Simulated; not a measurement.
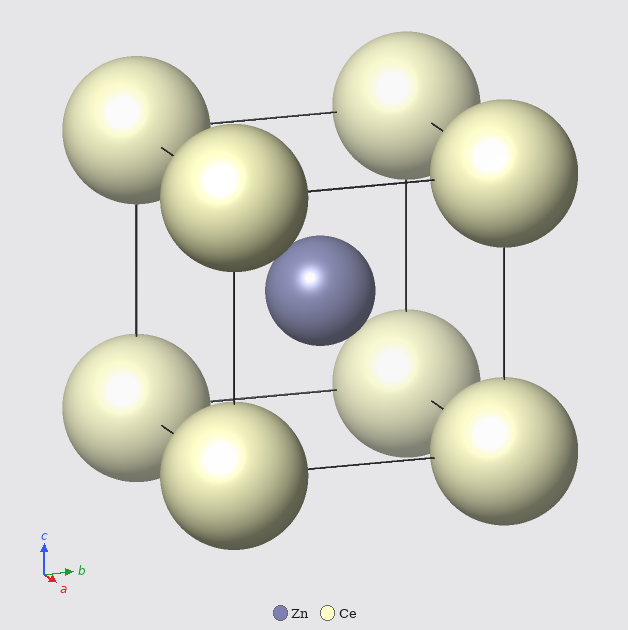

The figure gives a spheres-only picture of the atoms, viewed slightly off an axis. The lines enclose the conventional unit cell; boundary atoms appear with their images.

Unit-cell dimensions: a = 3.73 Å, b = 3.73 Å, c = 3.73 Å, α = 90.00°, β = 90.00°, γ = 90.00°.

**What composition does the cell have?**

CeZn. The cell holds 1 Ce, 1 Zn, counting shared atoms by their share.

**What space-group symmetry does the structure have?**

Pm-3m (No. 221), with Zn on 1b and Ce on 1a.

**Give the prototype.**

Caesium chloride (CsCl, B2) type.

The geometry is that of a structure as deposited in the Crystallography Open Database, scaled to 102.3 % of the listed volume, without relaxation. It was the input of a calculation with the program.

The run behind this (4 atoms in its input) needed 33 s on one thread (processor not recorded). The program was a development build.
